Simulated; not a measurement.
System: GaN.

```cif
data_structure
_symmetry_space_group_name_H-M 'P 1'
_symmetry_Int_Tables_number 1
_cell_length_a 4.4768
_cell_length_b 4.4768
_cell_length_c 4.4768
_cell_angle_alpha 90.000
_cell_angle_beta 90.000
_cell_angle_gamma 90.000
_cell_volume 89.72
loop_
_atom_site_label
_atom_site_type_symbol
_atom_site_fract_x
_atom_site_fract_y
_atom_site_fract_z
_atom_site_occupancy
Ga1 Ga 0.50000 0.50000 0.00000 1
Ga2 Ga 0.00000 0.50000 0.50000 1
Ga3 Ga 0.00000 0.00000 0.00000 1
Ga4 Ga 0.50000 0.00000 0.50000 1
N1 N 0.25000 0.75000 0.25000 1
N2 N 0.75000 0.75000 0.75000 1
N3 N 0.75000 0.25000 0.25000 1
N4 N 0.25000 0.25000 0.75000 1
```

Space group F-43m; a structure from a database of computed crystals, not necessarily the ambient phase; computed pressure about 8 GPa in this cell.

All numbers below come from an electronic-structure code, Kohn-Sham DFT of a periodic cell, B3LYP, built-in PAW.

What will maps of the valence pseudo-density and electron localisation function show?

Ga–N (1.94 Å): ρ is about 0.76 e/Å³ halfway; the ELF peaks at about 0.85 in the valence shell of N, 0.7 Å from its nucleus, and is about 0.50 at the midpoint.

Does the calculation give a band gap?

It is gapped, with a Kohn–Sham gap of 3.6 eV on the k-point mesh, an upper bound to the gap of this method.

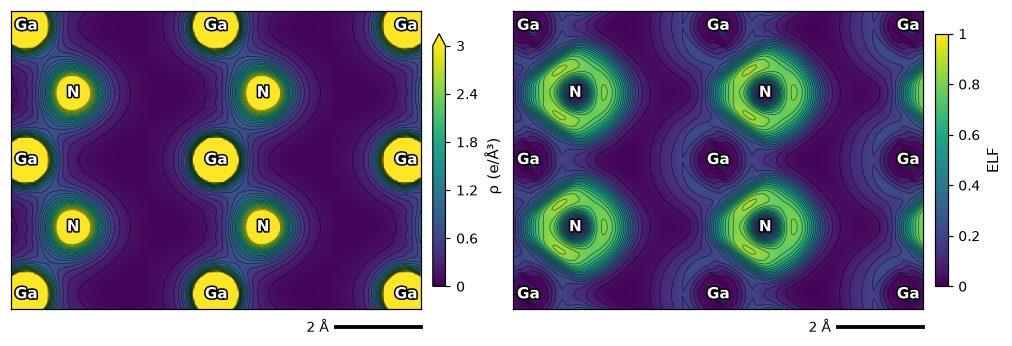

Computed valence pseudo-density and electron localisation function on the (011) plane of the conventional cell, in this order. 

Run time: the B3LYP single point behind this (2 atoms in its input) took 7.5 s of wall time on 2 threads of Arm Neoverse V1, with a peak memory of 0.6 GiB. Command: `dft run input.yaml --threads 2 --pin off --max-ram 5632MiB --backend cpu --events-out ev --progress --plain --runs-dir out`. The host was shared, so the time is rough. The program was a development build.
